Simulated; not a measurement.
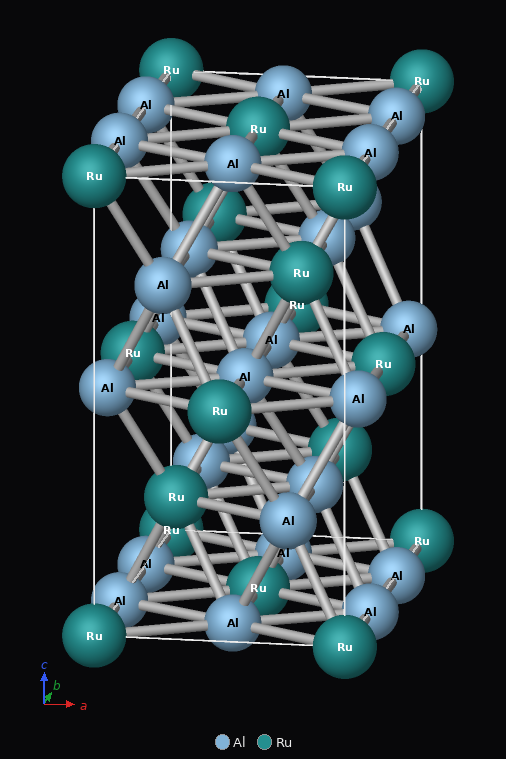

Shown here is a ball-and-stick view of the crystal, taken slightly off an axis. The outline marks the conventional unit cell.

The composition is Al₂Ru.

Q: What are the neighbours of Al?

A: Five Al and five Ru.

Q: What kind of network do the bonds form?

A: The bonds build a three-dimensional framework.

The structure was taken from a structure listed in the Materials Project. It was relaxed at fixed volume with DFT r2SCAN, scalar-relativistic, plane waves, PAW.

At this level of theory the cell isn't at rest (stretched, at -5 GPa), so its distances can differ from those at equilibrium, the more so the softer the solid.

Run time: the r2SCAN fixed-volume relaxation behind this needed 92 s of wall time on one thread of Intel Xeon 6975P-C (Granite Rapids). Shared host; development build.
